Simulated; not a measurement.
System: TiSi, space group Pnma (No. 62).

Starting cell:
```yaml
crystal:
  lattice:
    - [6.45181, 0.00000, 0.00000]
    - [0.00000, 3.62244, 0.00000]
    - [0.00000, 0.00000, 4.96380]
  atoms:
    - { symbol: Ti, position: [0.67611, 0.25000, 0.37059] }
    - { symbol: Ti, position: [0.32389, 0.75000, 0.62941] }
    - { symbol: Ti, position: [0.82389, 0.75000, 0.87059] }
    - { symbol: Ti, position: [0.17611, 0.25000, 0.12941] }
    - { symbol: Si, position: [0.54412, 0.25000, 0.85363] }
    - { symbol: Si, position: [0.45588, 0.75000, 0.14637] }
    - { symbol: Si, position: [0.95588, 0.75000, 0.35363] }
    - { symbol: Si, position: [0.04412, 0.25000, 0.64637] }
```

Displacement pattern for amplitude 1 (x, y, z for each atom, in the order of the cell):
```json
{"atom": "Ti1", "x": "0.03", "y": "0.00", "z": "-0.87"}
{"atom": "Ti2", "x": "0.03", "y": "0.00", "z": "-0.87"}
{"atom": "Ti3", "x": "0.03", "y": "0.00", "z": "0.87"}
{"atom": "Ti4", "x": "0.03", "y": "0.00", "z": "0.87"}
{"atom": "Si5", "x": "-0.06", "y": "0.00", "z": "-1.00"}
{"atom": "Si6", "x": "-0.06", "y": "0.00", "z": "-1.00"}
{"atom": "Si7", "x": "-0.06", "y": "0.00", "z": "1.00"}
{"atom": "Si8", "x": "-0.06", "y": "0.00", "z": "1.00"}
```

Computed with an electronic-structure code: a normal mode of the cell frozen into a crystal at growing amplitude, by plane-wave density functional theory with PAW datasets, free energies less that of the undisturbed cell; scalar-relativistic. Level: PBEsol, no spin polarisation.

```csv
setting,value
wave cutoff,420 eV
k mesh,6×12×8
occupations,Gaussian
smearing width,0.15 eV
k shift,"(0, 0, 0) (mesh steps)"
start,relaxed
```

The points at mode amplitude −0.15, −0.05, 0.1 and 0.2 follow from computed ones by symmetry.

Predict the energy change and force along the mode against mode amplitude. The mode amplitude takes the values −0.200, −0.150, −0.100, −0.050, 0.000, 0.025, 0.050, 0.075, 0.100, 0.125, 0.150, 0.175, 0.200 Å.

The energy rises on both sides of the starting structure, which is therefore the lowest of these points. The energy change is 540.8 meV/cell at mode amplitude −0.200 Å and 540.8 meV/cell at 0.200 Å; the lowest computed point is at mode amplitude 0.000 Å (0.0 meV/cell), and no other minimum shows. The force along the mode falls from 5.3 eV/Å at mode amplitude −0.200 Å to −5.3 eV/Å at 0.200 Å, and changes sign near 0.000 Å. The harmonic force constant k (E = k x²/2 near the start) is 27.7 eV/Å². The phonon wavenumber is 171 cm⁻¹.

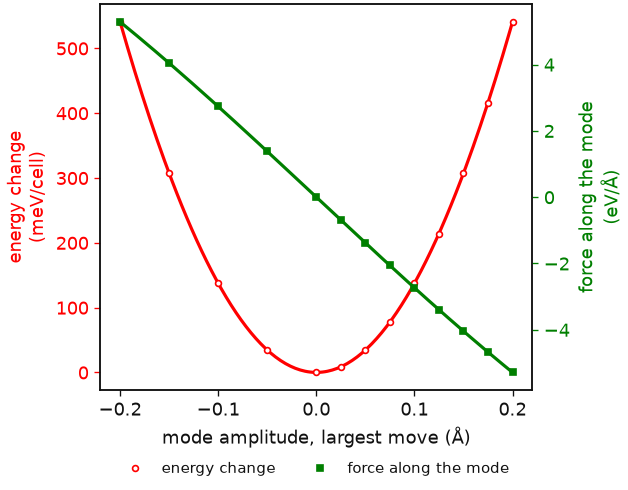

Cost: 9 of the runs behind this (PBEsol single point; inputs of 8 atoms) took 21 to 40 s of wall time each (median 31 s), on 2 threads of Intel Xeon Platinum 8259CL (Skylake/Cascade Lake). Launch command: `dft run input.yaml --threads 2 --pin off --max-ram 5120MiB --backend cpu --events-out ev --progress --plain --runs-dir out`. The hosts were shared, so the times are rough. The program was a development build.
